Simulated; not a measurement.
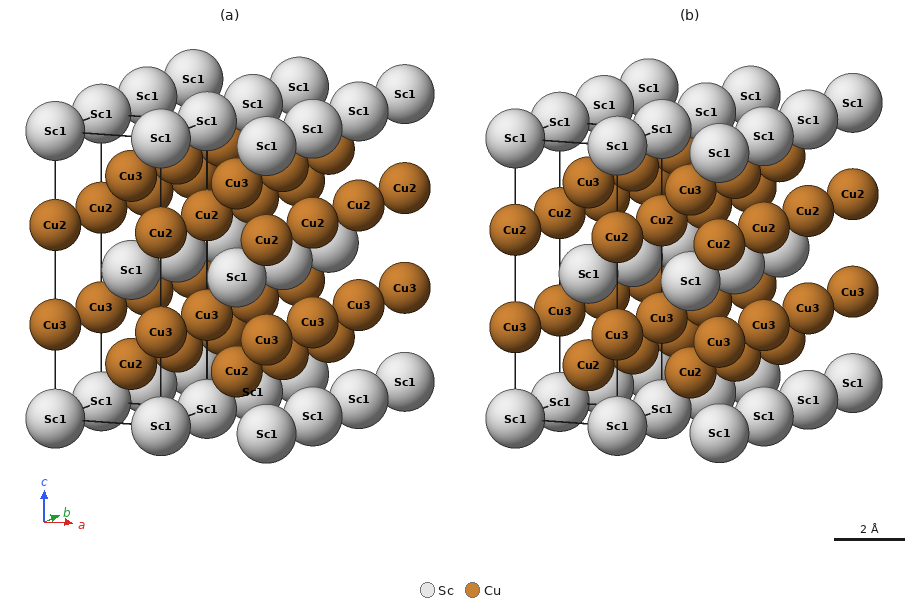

Left: crystalline ScCu2 (set up in I4/mmm). Right: the same structure after one change, at the same scale. The picture is a spheres-only view of the conventional cell (2 times the calculation's cell), repeated 2 × 3 × 1 with one cell outlined, seen slightly off an axis. Lengths and directions refer to the drawn axes.

Computed with DFT PBE, scalar-relativistic, plane waves, PAW. Settings: plane-wave cutoff 420 eV; k-point mesh 18 × 18 × 18; occupations gaussian; smearing width 0.1 eV; no spin polarisation.

The crystal is put under a hydrostatic pressure of 12 GPa. Cell and atoms are relaxed at that pressure.

Q: What does the change do?

A: The energy rises by 47.7 meV per atom. The pressure goes from 0.0 to 12.0 GPa. It is metallic before and after. The volume changes by −9.1 %, with a = b 3.308 → 3.195 Å (−3.4 %), c 8.371 → 8.154 Å (−2.6 %). The largest moves relative to the cell, 0.005 Å, are those of Cu2 and Cu3. Cu3 goes along −c. Sc stays in place. Among the bonded contacts that change: Cu–Cu 2.669 → 2.578 Å, Cu–Sc 2.752 → 2.667 Å, Cu–Sc 2.736 → 2.660 Å, Cu–Cu 2.900 → 2.835 Å. The space group stays I4/mmm (No. 139).

Of two of the runs behind this (inputs of 3 atoms), the shorter took 97 s of wall time and the longer 2.3 min, on one thread (processor not recorded). Of these: PBE cell relaxation, 2.3 min. Launch command of the longer: `dft run input.yaml --threads 1 --pin off --max-ram 1331MiB --backend cpu --events-out ev --progress --plain --runs-dir out`. The program was a development build.
